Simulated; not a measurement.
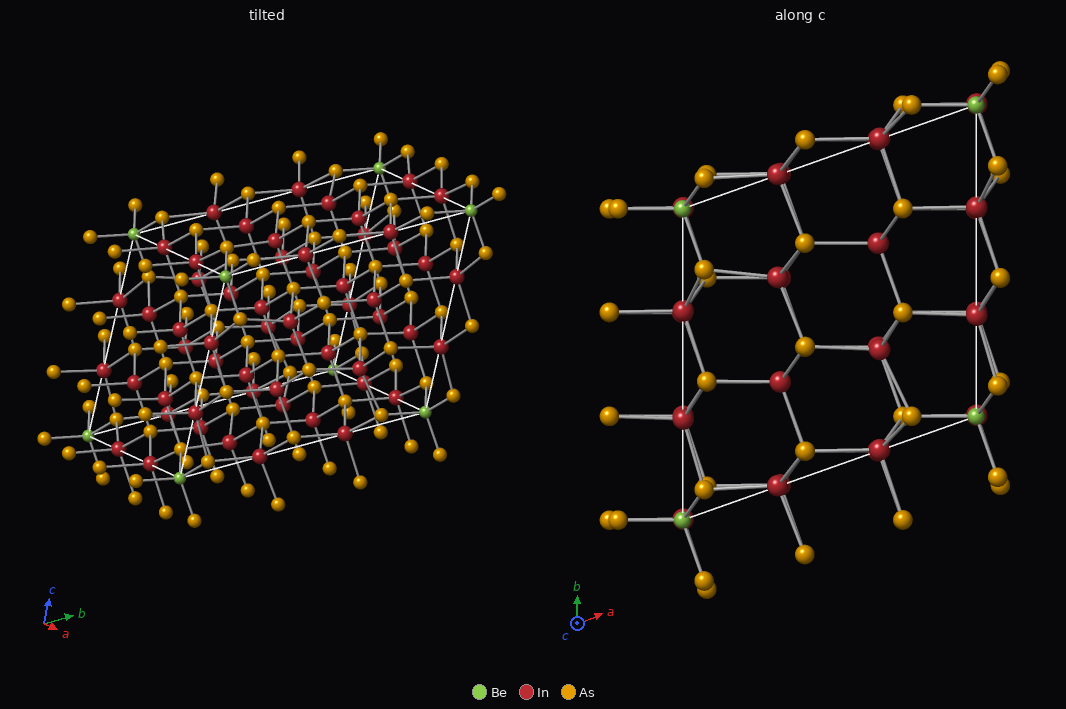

The image is a ball-and-stick drawing of a crystal, viewed slightly off an axis and along the c axis. The frame is the simulation cell; atoms at its boundary are shown with their periodic copies. A few atoms beyond the faces are included.

The composition is BeIn$_{26}$As$_{27}$.

Question: What does the coordination shell of Be look like?

Answer: Four As in a tetrahedral arrangement.

Question: How many neighbours does In have, and of what kind?

Answer: Four As in a tetrahedral arrangement.

Question: What is the topology of the bonding, in broad terms?

Answer: The bonds build a three-dimensional framework.

Starting structure: a structure as deposited in the Crystallography Open Database, repeated into a supercell with a point defect put in. The atoms were relaxed in a fixed cell with DFT, PBE, plane-wave PAW, scalar-relativistic.

Time and hardware: the run behind this (54 atoms in its input) needed 3.1 min (wall time) on 4 threads of Intel Xeon Platinum 8488C (Sapphire Rapids), with a peak memory of 6.2 GiB. The host was shared, and the program was a development build.
